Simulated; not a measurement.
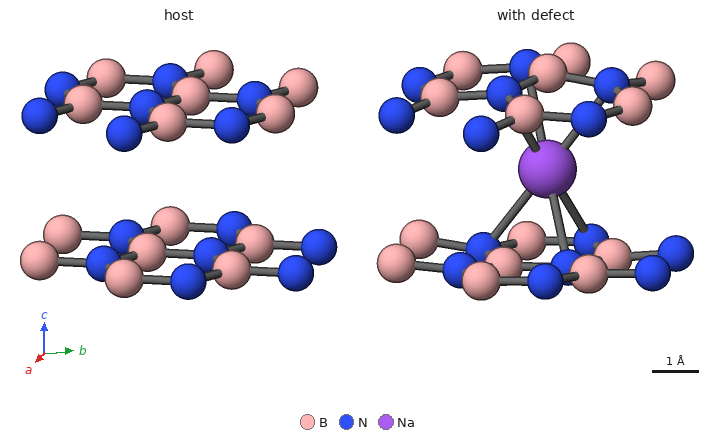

Left: perfect BN. Right: the same region with one point defect, after relaxing the atoms in a supercell of 48 sites. A ball-and-stick model of the atoms within 3.8 Å of one point, seen slightly off an axis.

All numbers below come from an electronic-structure code, DFT PBE+D3(BJ), scalar-relativistic, plane waves, PAW. Settings: plane-wave cutoff 420 eV; k-point mesh 2 × 2 × 2; occupations gaussian; smearing width 0.01 eV; mesh shifted by (0.5, 0.5, 0.5); no spin polarisation. The cell is small and the k-mesh coarse, so the numbers are rough. A uniform background neutralises the charged cell. The axes drawn are those of the host's conventional cell.

Question: Which defect is it?

Answer: An extra sodium atom is put between the host's atoms (an interstitial).

The charge state of the cell is +1.

Question: How does the lattice respond?

Answer: The Na atom starts with 2 N at 1.83 to 1.85 Å, 2 B at 1.86 Å around its place and ends with 4 B at 2.19 to 2.44 Å, 6 N at 2.40 to 2.46 Å. Of the host's atoms, a boron atom moves furthest from its site, by 0.54 Å.

Wall-clock times, where recorded: PBE+D3(BJ) single point (48 atoms), 15 s; PBE+D3(BJ) relaxation (49 atoms), 57 s. They ran on 4 threads of Arm Neoverse V1. Each time covers all that its run computed. The machines were shared with other jobs. The program was a development build.
